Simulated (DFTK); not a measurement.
# Tl (Im-3m) in DFTK: reference runs

Reference runs on Tl: the cell as given and a disturbed copy.

Program: DFTK 0.8.2. These are calculated values, not measurements. Logs are shortened: lines on timing, memory, paths and dates and some standing lists are left out, and cuts for length are marked.

## Step 1: The structure

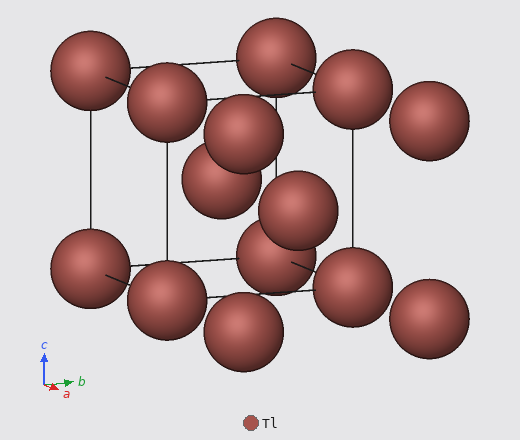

The structure, seen slightly off an axis (thallium brown).

This isn't the form of Tl at room conditions, which is hcp.

## Step 2: Single point, PBE

Contents of run.jl:

```julia
using DFTK
using PseudoPotentialData
using Unitful, UnitfulAtomic
using LinearAlgebra, Printf
include("save.jl")
disable_threading()

# lattice vectors are the columns
lattice = austrip(1u"Å") * [ -1.9559951735   1.9559951735   1.9559951735;
             1.9559951735  -1.9559951735   1.9559951735;
             1.9559951735   1.9559951735  -1.9559951735]
symbols   = [:Tl]
positions = [[0.0, 0.0, 0.0]]
pseudopotentials = PseudoFamily("dojo.nc.sr.pbe.v0_4_1.standard.upf")
elements = Dict(s => ElementPsp(s, pseudopotentials) for s in unique(symbols))
atoms    = [elements[s] for s in symbols]

build_model(lattice, positions; symmetries=true) =
    model_DFT(lattice, atoms, positions;
              functionals=PBE(),
              temperature=austrip(0.05u"eV"),
              smearing=Smearing.FermiDirac(),
              symmetries)
Ecut  = 37.0  # hartree
kgrid = [10, 10, 10]
tol   = 1e-6
to_GPa = ustrip(uconvert(u"GPa", 1u"hartree/bohr^3"))

model = build_model(lattice, positions)
basis = PlaneWaveBasis(model; Ecut, kgrid)
display(basis)
scfres = self_consistent_field(basis;
                               tol,
                               nbandsalg=AdaptiveBands(model; n_bands_converge=11))
display(scfres.energies)
@printf "Fermi level: %.6f eV\n" ustrip(auconvert(u"eV", something(scfres.εF, NaN)))
forces = compute_forces_cart(scfres)
println("Forces (eV/Å)")
for (s, f) in zip(symbols, forces)
    @printf "%-3s %12.6f %12.6f %12.6f\n" s ustrip.(auconvert.(u"eV/Å", f))...
end
stress = compute_stresses_cart(scfres)
println("Stress (GPa)")
display(round.(stress * to_GPa; digits=4))
println("Levels at the first k-point (eV): ", round.(ustrip.(auconvert.(u"eV", scfres.eigenvalues[1][1:scfres.n_bands_converge])); digits=4))
save_scf!(scfres; forces, stress)
```

Potentials or basis: dojo.nc.sr.pbe.v0_4_1.standard.upf (PBE).

Launch:

```sh
$ julia --threads=1 run.jl  # save.jl only writes the numbers to a file and isn't shown; printed stress counts tension as positive; times include loading and compiling
```

What it wrote:

```text
PlaneWaveBasis discretization:

    Ecut                 : 37.0 Ha
    fft_size             : (40, 40, 40), 64000 total points
    kgrid                : MonkhorstPack([10, 10, 10])
    num.   red. kpoints  : 1000
    num. irred. kpoints  : 47

    Discretized Model(gga_x_pbe+gga_c_pbe, 3D):
        lattice (in Bohr)    : [-3.6963   , 3.6963    , 3.6963    ]
                               [3.6963    , -3.6963   , 3.6963    ]
                               [3.6963    , 3.6963    , -3.6963   ]
        unit cell volume     : 202 Bohr³

        atoms                : Tl
        pseudopot. family    : PseudoFamily("dojo.nc.sr.pbe.v0_4_1.standard.upf")

        num. electrons       : 13
        spin polarization    : none
        temperature          : 0.0018375 Ha
        smearing             : DFTK.Smearing.FermiDirac()

        terms                : Kinetic()
                               AtomicLocal()
                               AtomicNonlocal()
                               Ewald(nothing)
                               PspCorrection()
                               Hartree()
                               Xc(gga_x_pbe, gga_c_pbe)
                               Entropy()
n     Energy            log10(ΔE)   log10(Δρ)   Diag   Δtime
---   ---------------   ---------   ---------   ----   ------
  1   -60.80269962022                   -1.26    4.6    4.88s
  2   -60.80692899726       -2.37       -1.77    1.0    2.48s
  3   -60.80709508545       -3.78       -2.09    2.2    2.84s
  4   -60.80710333479       -5.08       -2.56    1.5    1.79s
  5   -60.80710819520       -5.31       -2.94    1.6    2.36s
  6   -60.80710939187       -5.92       -3.22    2.0    2.90s
  7   -60.80710964918       -6.59       -3.95    1.1    2.55s
  8   -60.80710966520       -7.80       -4.62    2.3    2.98s
  9   -60.80710966573       -9.28       -5.06    1.9    2.44s
 10   -60.80710966583       -9.99       -6.07    2.1    2.94s
Energy breakdown (in Ha):
    Kinetic             31.3682934
    AtomicLocal         -33.8123463
    AtomicNonlocal      -10.5534530
    Ewald               -41.5977637
    PspCorrection       2.4064052
    Hartree             10.5710296
    Xc                  -19.1891740
    Entropy             -0.0001008

    total               -60.807109665830
Fermi level: 5.056853 eV
Forces (eV/Å)
Tl      0.000000    -0.000000     0.000000
Stress (GPa)
3×3 StaticArraysCore.SMatrix{3, 3, Float64, 9} with indices SOneTo(3)×SOneTo(3):
 -1.2988   0.0      0.0
  0.0     -1.2988   0.0
  0.0      0.0     -1.2988
Levels at the first k-point (eV): [-6.5203, -6.5203, -6.5203, -6.135, -6.135, -4.6296, 15.4567, 15.4567, 15.4567, 17.5748, 17.5748]
```

Run time: 69 s. Hardware: 1 thread of Intel Xeon 6975P-C (Granite Rapids), shared host; peak memory 1.6 GiB.

Results:

```
Free energy            : -1654.6457 eV
Pressure               : 1.3 GPa
Band gap on the k mesh : none (metal or under the smearing width)
```

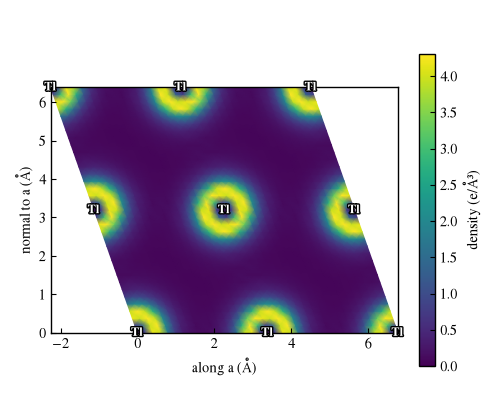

Electron density as the program wrote it (valence pseudo-density) in the ac plane at y = 0.000 (fractional), which holds Tl.

Spin-orbit coupling is left out, which matters for the levels of Tl.

## Step 3: Single point, PBE (cell strained at random at fixed volume)

Changes to run.jl since step 2:

```diff
@@ -8,7 +8,7 @@
 # lattice vectors are the columns
-lattice = austrip(1u"Å") * [ -1.9559951735   1.9559951735   1.9559951735;
-             1.9559951735  -1.9559951735   1.9559951735;
-             1.9559951735   1.9559951735  -1.9559951735]
+lattice = austrip(1u"Å") * [     -1.905903       1.915558       1.987151;
+                 1.930708      -1.920088       2.001336;
+                 1.951995        1.95103      -1.941375]
 symbols   = [:Tl]
-positions = [[0.0, 0.0, 0.0]]
+positions = [[-0.013755, 0.004621, 0.004348]]
 pseudopotentials = PseudoFamily("dojo.nc.sr.pbe.v0_4_1.standard.upf")
```

Potentials or basis: dojo.nc.sr.pbe.v0_4_1.standard.upf (PBE).

Launch:

```sh
$ julia --threads=1 run.jl  # save.jl only writes the numbers to a file and isn't shown; printed stress counts tension as positive; times include loading and compiling
```

Run time: 19 min. Hardware: 1 thread of Intel Xeon 6975P-C (Granite Rapids), shared host; peak memory 5.5 GiB.

It converged, with:

* Free energy: -1654.6416 eV
* Pressure: 1.3 GPa
* Band gap on the k mesh: none (metal or under the smearing width)

Stress tensor (GPa, compression positive):
```
 1.33 -1.04 -0.10
-1.04  1.19 -0.13
-0.10 -0.13  1.53
```

Levels at points of the mesh, in eV from the Fermi level:
```tsv
k point	band 2	band 3	band 4	band 5	band 6	band 7	band 8	band 9	band 10	band 11
(0.00, 0.00, 0.00)	-11.63	-11.56	-11.23	-11.22	-9.73	9.85	10.39	10.67	12.32	12.52
(-0.50, 0.00, 0.00)	-11.73	-11.26	-11.23	-10.98	-5.08	-2.56	5.67	7.24	9.73	11.15
(0.00, -0.50, 0.00)	-11.74	-11.25	-11.22	-10.98	-5.03	-2.54	5.57	7.11	9.61	11.04
(-0.50, -0.50, 0.00)	-11.74	-11.27	-11.26	-10.94	-4.74	-2.43	5.41	6.99	9.54	10.83
(0.00, 0.00, -0.50)	-11.75	-11.24	-11.21	-11.01	-5.34	-2.65	6.00	7.26	10.04	11.20
(-0.50, 0.00, -0.50)	-11.73	-11.25	-11.23	-10.97	-4.97	-2.51	5.45	7.13	9.49	11.05
(0.00, -0.50, -0.50)	-11.73	-11.26	-11.23	-10.97	-5.01	-2.53	5.55	7.25	9.61	11.16
(-0.50, -0.50, -0.50)	-11.79	-11.08	-11.04	-10.99	-1.82	1.29	1.51	1.64	6.34	6.41
```

The run has no spin-orbit coupling, so splittings on Tl are missing.
